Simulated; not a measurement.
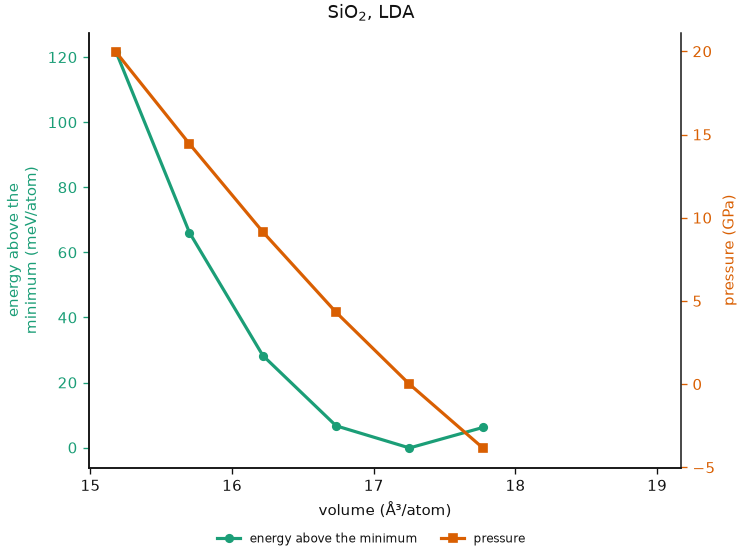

Plotted: energy above the minimum and pressure against volume for SiO₂, space group I4/mmm (No. 139).

Structure:
```
Si O
1.0
    -4.45533    4.45533    2.60736
     4.45533   -4.45533    2.60736
     4.45533    4.45533   -2.60736
Si O
4 8
Cartesian
  1.5766 1.5766 0.0000
  -2.8787 2.8787 2.6074
  2.8787 -2.8787 2.6074
  2.8787 2.8787 2.6074
  2.2277 2.2277 1.3037
  2.2277 -2.2277 1.3037
  -2.2277 2.2277 1.3037
  2.2277 2.2277 -1.3037
  1.8618 0.0000 0.0000
  0.0000 7.0488 0.0000
  0.0000 1.8618 0.0000
  7.0488 0.0000 0.0000
```

Computed with an electronic-structure code: third-order Birch-Murnaghan fit to density functional energies at scaled volumes of the given relaxed cell, shape and atoms relaxed at each volume (as far as symmetry leaves them free); energies count from the fitted minimum; plane waves with PAW datasets, Γ-centred k mesh. Level: LDA, no spin polarisation.

wave cutoff 420 eV; k mesh 6×6×6; occupations Gaussian; smearing width 0.02 eV.

The points at volume 18.287 Å³/atom and 18.977 Å³/atom are left out of the plot. What values does the calculation give there?

```csv
volume (Å³/atom),energy above the minimum (meV/atom),pressure (GPa)
18.287,24.1,-7.18
18.977,63.6,-11.02
```

Wall times with 12 atoms in the input, where recorded: LDA fixed-volume relaxation (7 runs), 30 to 47 s each; LDA cell relaxation, 63 s. They ran on 2 threads of Arm Neoverse V2. This isn't a like-for-like benchmark. The hosts were shared with other jobs. The program was a development build.
